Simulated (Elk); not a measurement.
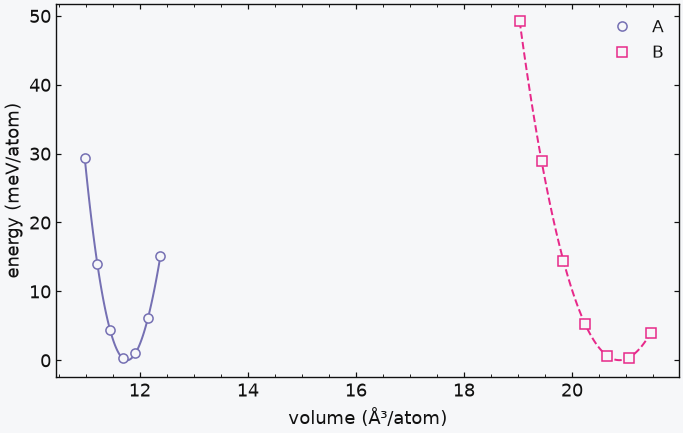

The figure compares two calculations of the energy against volume, each curve from its own zero. The first is for AlP, space group F-43m (No. 216).

The cell holds 2 atoms.

Computed with Elk 11.2.3 (patched build): all-electron LAPW DFT, no spin polarisation; energies at scaled volumes of the given cell, shape and fractions fixed, counted from the fit's minimum, third-order Birch-Murnaghan fit. Level: PBE.

- k mesh: 8×8×8
- occupations: Fermi–Dirac
- smearing width: 0.05 eV
- potentials: APW+lo converged
- program settings: rgkmax 10

In the second, Al is replaced by B on all its sites, which gives BP in the same structure. The second calculation uses k mesh 10×10×10.

Which of A and B is the second calculation, and what did the change do?

A. The equilibrium volume falls from 20.88 to 11.76 Å³/atom (−44 %) and the bulk modulus rises from 82.5 to 162.0 GPa (+96 %).

V0 and the bulk modulus come from third-order Birch–Murnaghan fits.

Wall times with 2 atoms in the input: PBE equation of state, 10 min on 4 threads of Arm Neoverse V1; PBE single point, 12 min on 4 threads of Arm Neoverse V2. Launch command: `OMP_NUM_THREADS=4 elk`. Each time covers all that its run computed. The hosts were shared with other jobs.
